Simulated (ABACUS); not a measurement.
## Energy of KBr along an even scaling of the cell

System: KBr (Fm-3m, 2 atoms in the cell).
Method: Kohn-Sham DFT of a periodic cell, PBE, PseudoDojo NC SR 0.4.1 PBE standard, no spin polarisation (ABACUS 3.10.1).

The 7 runs differ only in the geometry, by an even scaling of the cell at fixed fractional positions. The structure derives from an entry of the Crystallography Open Database.

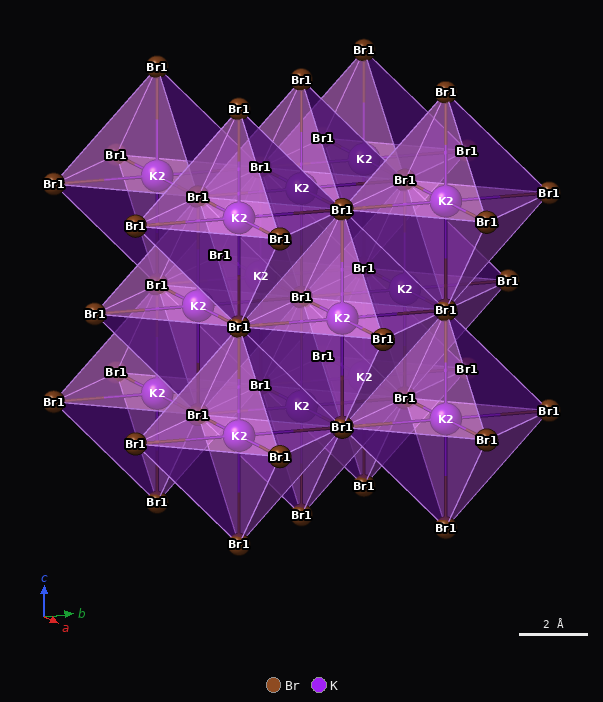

Figure 1. The structure of run 4 (polyhedral view of the cell 4 times as large as that of the calculation, set on its symmetry axes, seen slightly off an axis; polyhedra are completed across the faces of the cell; atoms are numbered from 1 in the order of the input).

### The input of run 4
```
INPUT_PARAMETERS
suffix              KBr
calculation         scf
basis_type          lcao
pseudo_dir          ./
orbital_dir         ./
symmetry            1
dft_functional      pbe
ecutwfc             100
pseudo_rcut         10
nspin               1
nbands              12
ks_solver           genelpa
smearing_method     fd
smearing_sigma      0.00367493
scf_thr             1e-07
scf_nmax            100
mixing_type         broyden
mixing_beta         0.7
cal_force           1
cal_stress          1
out_mul             1
```

### File STRU of run 4
```
ATOMIC_SPECIES
Br 79.9040 Br.upf
K 39.0983 K.upf

NUMERICAL_ORBITAL
Br_confined-atom_7au_2s2p1d.orb
K_confined-atom_10au_3s2p1d.orb

LATTICE_CONSTANT
1.8897261246

LATTICE_VECTORS
0.0000000000 3.3000000000 3.3000000000
3.3000000000 0.0000000000 3.3000000000
3.3000000000 3.3000000000 0.0000000000

ATOMIC_POSITIONS
Direct

Br
0.0
1
0.5000000000 0.5000000000 0.5000000000 1 1 1

K
0.0
1
0.0000000000 0.0000000000 0.0000000000 1 1 1
```

### File KPT of run 4
```
K_POINTS
0
Gamma
7 7 7 0 0 0
```

Command:
```bash
OMP_NUM_THREADS=1 mpirun -np 4 abacus > log
```

Run 5 differs from it as follows:
```diff
-0.0000000000 3.3000000000 3.3000000000
-3.3000000000 0.0000000000 3.3000000000
-3.3000000000 3.3000000000 0.0000000000
+0.0000000000 3.3218549415 3.3218549415
+3.3218549415 0.0000000000 3.3218549415
+3.3218549415 3.3218549415 0.0000000000
```

### Results, with one run withheld

```tsv
run	volume per atom (Å³)	free energy per atom, from the lowest run given (meV)	pressure (GPa)	gap on the mesh (eV)
1	33.781	18.05	1.85	4.78
2	34.500	10.83	1.38	4.72
3	35.218	5.62	0.95	4.66
4	35.937	2.21	0.58	4.60
5	36.656	?	?	?
6	37.374	0.00	−0.06	4.49
7	38.093	0.90	−0.34	4.44
```

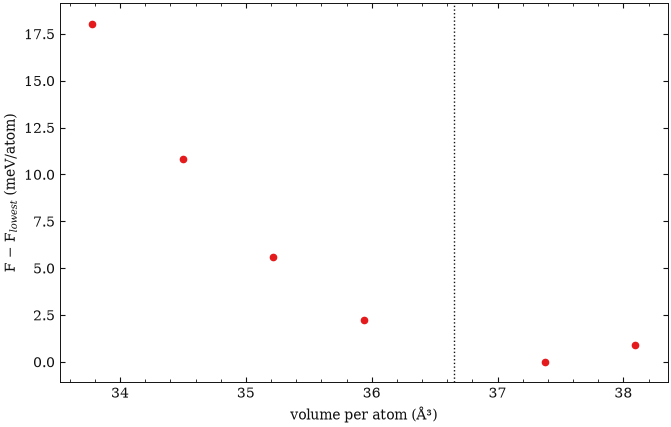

Figure 2. Free energy per atom of the runs given; the dotted line marks run 5.

What should run 5 give?

A cubic polynomial in V^(−2/3) (the Birch–Murnaghan form), fitted to the 6 runs given, misses them by at most 0.01 meV per atom. With x = V^(−2/3) − 0.09212 Å⁻², it reads F = 2.8663 + 2409.2 x + 5.068e+05 x² + 2.1667e+06 x³ (meV per atom). At run 5 it gives 0.39 meV per atom, and the run itself gives 0.40. The slope of the fit gives a pressure −dF/dV of 0.24 GPa there, and the run prints 0.24 GPa. The fit has its minimum at 37.219 Å³ per atom, where V d²F/dV² gives 15.1 GPa: the bulk modulus at this level, since symmetry fixes the shape and the positions. The gap on the mesh goes, without turning, from 4.78 eV in run 1 to 4.44 eV in run 7; run 5 has 4.54 eV. These are gaps of this functional on this mesh, which can miss the band edges; they aren't the measured gap.

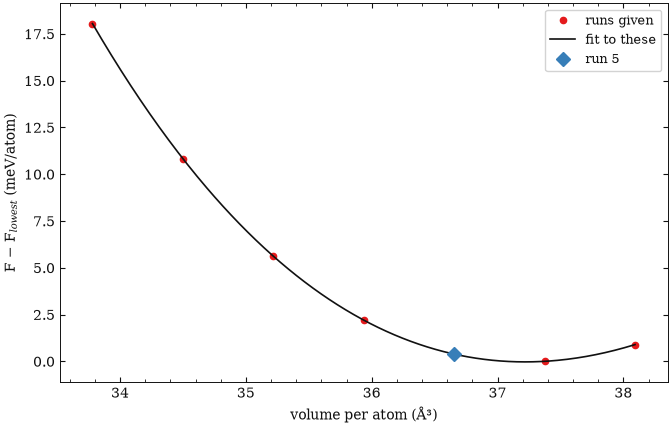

Figure 3. The fit and the withheld run.

### Some lines of the output (run 5)
```
[...]
 E_Fermi        0.1473064196         2.0042066582
 E_Fermi        0.3018456268         4.1068204412
 E_Fermi        0.3026759517         4.1181175909
 E_Fermi        0.3018456680         4.1068210014
 E_Fermi        0.3019485903         4.1082213317
 E_Fermi        0.3019418488         4.1081296080
 E_Fermi        0.3019451202         4.1081741180
 E_Fermi        0.3019477577         4.1082100030
 E_KS(sigma->0) -91.8304450199       -1249.4173021468
 E_Fermi        0.3019478058         4.1082106568
 final etot is -1249.4173021 eV
 EFERMI = 4.1082106568 eV
 TOTAL-PRESSURE: 2.383510 KBAR
 !FINAL_ETOT_IS -1249.4173021467602211 eV
```

Notes: Points of doubt noted for this run: home made orbitals.

Wall-clock times with 2 atoms in the input: PBE single point, 5.8 s; PBE equation of state (6 runs), 5.4 to 6.2 s each. They ran on 4 MPI ranks of AMD EPYC 7B13 (Zen 3). Each time covers all that its run computed. The hosts were shared with other jobs.
